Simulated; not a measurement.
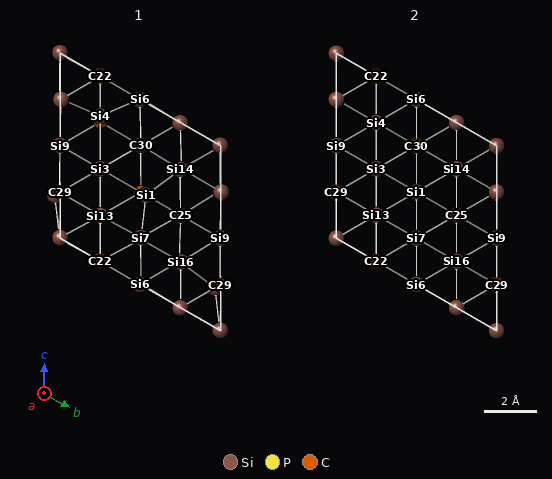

Two geometries of a defect cell of composition Si₁₆PC₁₅, drawn at one scale. One is the start of a relaxation, the other its converged end. A ball-and-stick model of the cell of the calculation (origin shifted), seen along the a axis.

Method: DFT PBE, scalar-relativistic, plane waves, PAW. (plane-wave cutoff 420 eV; k-point mesh 2 × 2 × 2; occupations gaussian; smearing width 0.02 eV; mesh shifted by (0.5, 0.5, 0.5); collinear spin; atoms relaxed in a fixed cell; force threshold 0.03 eV/Å; at most 40 steps)

Question: Which of the two is the end point?

Answer: Structure 1 is the relaxed one. After 4 geometry steps the energy has fallen by 4.405 eV per cell of the calculation. Largest force component: 5.6 eV/Å at the start, 0.0036 eV/Å at the end. The largest moves, 0.26 Å, are those of Si atoms. By element the largest moves are Si 0.26 Å, C 0.05 Å. P stays in place. The cell doesn't change. Some distances before and after: Si–Si 3.097 → 3.526 Å, P–Si 1.896 → 2.159 Å, C–Si 1.896 → 1.861 Å. Bond angles that change, for instance: Si–C–Si 109.5° → 102.1°, P–Si–C 109.5° → 102.6°, C–Si–C 109.5° → 115.4°.

Limits of the set-up: the k-point mesh is coarse for a cell with partly filled bands; the periodic images lie only 7.6 Å apart, so the values are limited by the cell's size.

The PBE relaxation behind this (32 atoms in its input) took 20 s (wall time) on 8 threads of Arm Neoverse V1, with a peak memory of 0.96 GiB. Command: `dft run input.yaml --threads 8 --pin off --max-ram 16384MiB --backend cpu --events-out ev --progress --plain --runs-dir out`. The host was shared, and the program was a development build.
